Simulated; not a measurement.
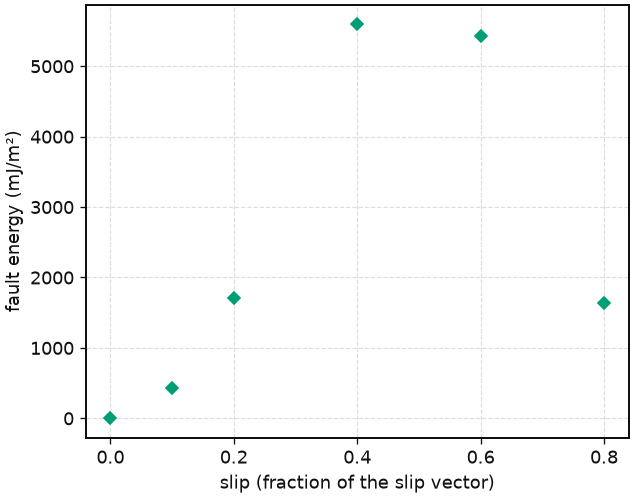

Plotted: fault energy against slip for BaTiO₃, space group R3m (No. 160).

Starting cell:
```
CELL_PARAMETERS angstrom
2.84005 -1.63971 -2.33143
0.00000 3.27941 -2.33143
8.52016 4.91912 6.99430
ATOMIC_POSITIONS crystal
Ba 0.99721 0.99721 0.91883
Ba 0.99721 0.99721 0.25216
Ba 0.99721 0.99721 0.58550
Ti 0.48375 0.48375 0.08998
Ti 0.48375 0.48375 0.42332
Ti 0.48375 0.48375 0.75665
O 0.51025 0.01984 0.08115
O 0.51025 0.01984 0.41448
O 0.51025 0.01984 0.74782
O 0.01984 0.51025 0.08115
O 0.01984 0.51025 0.41448
O 0.01984 0.51025 0.74782
O 0.51025 0.51025 0.24462
O 0.51025 0.51025 0.57795
O 0.51025 0.51025 0.91129
```

Calculation: rigid slide of a crystal across a plane by tilting cell vector c, one fault a cell, unrelaxed, by plane-wave density functional theory with PAW datasets, free energies less that of the undisturbed cell; scalar-relativistic. Level: r2SCAN, no spin polarisation.

```json
{"setting": "wave cutoff", "value": "500 eV"}
{"setting": "k mesh", "value": "6×6×2"}
{"setting": "occupations", "value": "Gaussian"}
{"setting": "smearing width", "value": "0.05 eV"}
{"setting": "k shift", "value": "(0, 0, 0) (mesh steps)"}
{"setting": "start", "value": "relaxed"}
{"setting": "height of the cut", "value": "0 (fraction of cell vector c)"}
{"setting": "slip vector", "value": "(1, 0) (multiples of cell vectors a and b)"}
```

From this curve and the settings, what does the calculation give for the shear traction and gap on the k mesh at the same points?

The shear traction goes from 0.00 GPa at slip 0.0 to −39.61 GPa at 0.8, not monotonically, with a high of 41.85 GPa at 0.2 and a low of −40.54 GPa at 0.6. The gap on the k mesh stays open and runs from 2.868 eV at slip 0.0 to 2.421 eV at 0.8, with its least value, 1.336 eV, at 0.4.

```
slip (fraction of the slip vector)  shear traction (GPa)  gap on the k mesh (eV)
                               0.0                  0.00                   2.868
                               0.1                 21.30                   2.728
                               0.2                 41.85                   2.312
                               0.4                 38.40                   1.336
                               0.6                -40.54                   1.518
                               0.8                -39.61                   2.421
```

Cost: 6 of the runs behind this (r2SCAN single point; inputs of 15 atoms) needed 24 to 31 s of wall time each (median 29 s), on 2 threads of Intel Xeon 6975P-C (Granite Rapids). Launch command: `dft run input.yaml --threads 2 --pin off --max-ram 5120MiB --backend cpu --events-out ev --progress --plain --runs-dir out`. The hosts were shared, and the program was a development build.
